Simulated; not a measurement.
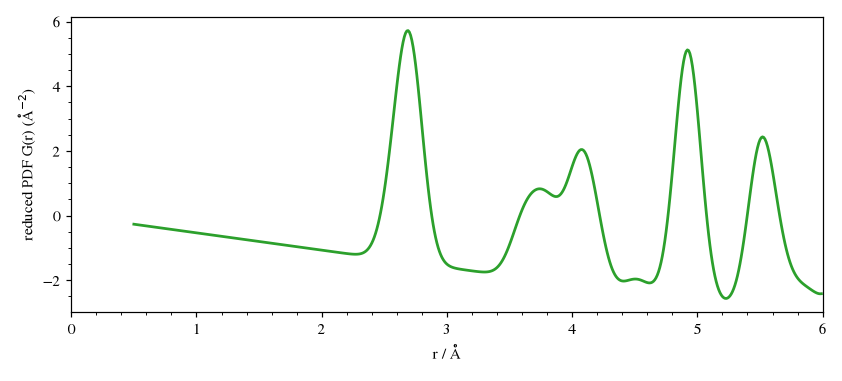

Simulated X-ray pair distribution function, G(r) = R(r)/r − 4πρ₀r, summed over the atomic distances of the structure with each pair weighted by the product of the atomic numbers (X-ray weights at Q = 0); every distance is a Gaussian of σ = 0.10 Å.

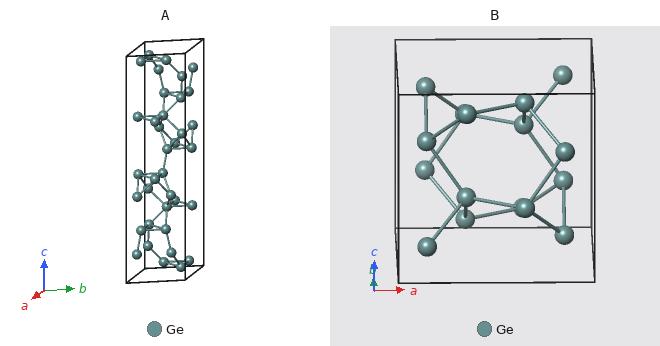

Candidate polymorphs:

A. Ge, a = 6.308 Å, b = 6.308 Å, c = 24.556 Å, α = 90.00°, β = 90.00°, γ = 120.00°, R-3m

B. Ge, a = 7.059 Å, b = 7.059 Å, c = 7.059 Å, α = 90.00°, β = 90.00°, γ = 90.00°, Ia-3

Origins: A, coordinates from a relaxation with the program, DFT r2SCAN, scalar-relativistic, plane waves, PAW; the starting structure was generated, so it need not be a known form of this composition; B, the geometry relaxed with DFT PBE, scalar-relativistic, plane waves, PAW.

### Which candidate gives this PDF?

Candidate A, Ge, R-3m (first clear peaks at 2.69 Å (Ge–Ge) and 3.75 Å (Ge–Ge)). B would give first clear peaks at 2.52 Å (Ge–Ge) and 3.80 Å (Ge–Ge).

Wall times: PBE cell relaxation (8 atoms), 40 s on one thread; r2SCAN cell relaxation (12 atoms), 10 min on 4 threads. The processor wasn't recorded. The times give a sense of scale, and aren't a controlled comparison. The program was a development build.
